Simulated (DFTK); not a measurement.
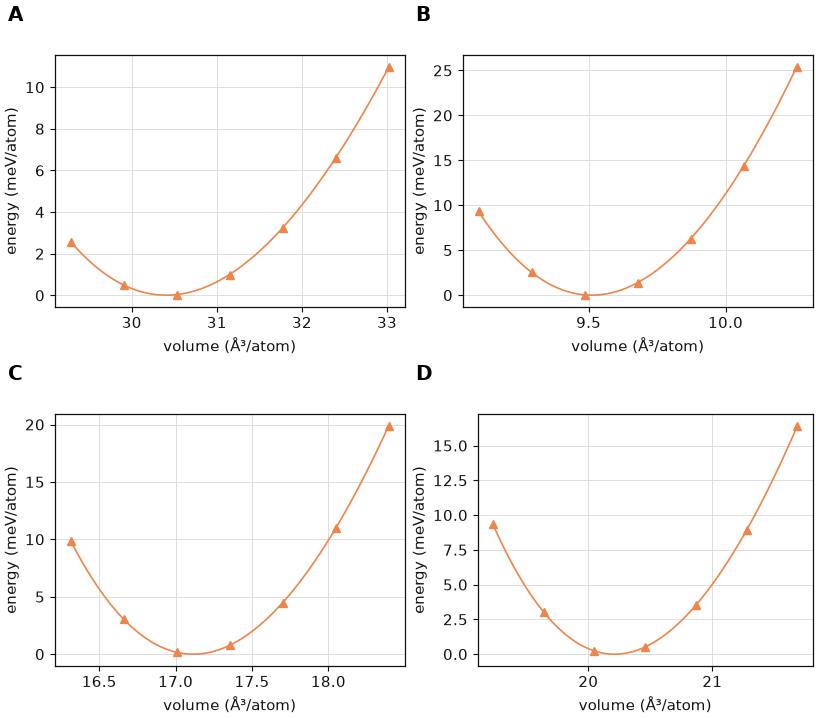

Each panel shows the energy against volume for one of these solids: AgCl, Fm-3m (No. 225); KCl, Fm-3m (No. 225); MgB₂, P6/mmm (No. 191); PbF₂, Fm-3m (No. 225).

Computed with DFTK 0.8.2: plane-wave DFT, no spin polarisation; energies at scaled volumes of the given cell, shape and fractions fixed, counted from the fit's minimum, third-order Birch-Murnaghan fit. Level: PBEsol.

Match the panels to the solids.

Answer. A is KCl (energy from 0.03 meV/atom to 10.98 meV/atom, V0 30.41 Å³/atom, B0 18.4 GPa); B is MgB₂ (energy from 0.03 meV/atom to 25.39 meV/atom, V0 9.511 Å³/atom, B0 155 GPa); C is PbF₂ (energy from 0.17 meV/atom to 19.88 meV/atom, V0 17.11 Å³/atom, B0 76.6 GPa); D is AgCl (energy from 0.23 meV/atom to 16.41 meV/atom, V0 20.21 Å³/atom, B0 56.7 GPa).

For MgB₂, limits of the calculation: the atomic fractions, and in a volume scan the shape, are frozen while scaling, which makes layered, chain and framework solids too stiff.

For PbF₂, limits of the calculation: spin-orbit coupling left out, heavy elements.

Time and hardware: 4 timed runs behind this (PBEsol equation of state; inputs of 2 to 3 atoms) took 11 to 33 min of wall time each, on one thread of various AMD EPYC and Intel Xeon processors. Launch command: `julia --threads=1 run.jl`. The hosts were shared, so the times are rough.
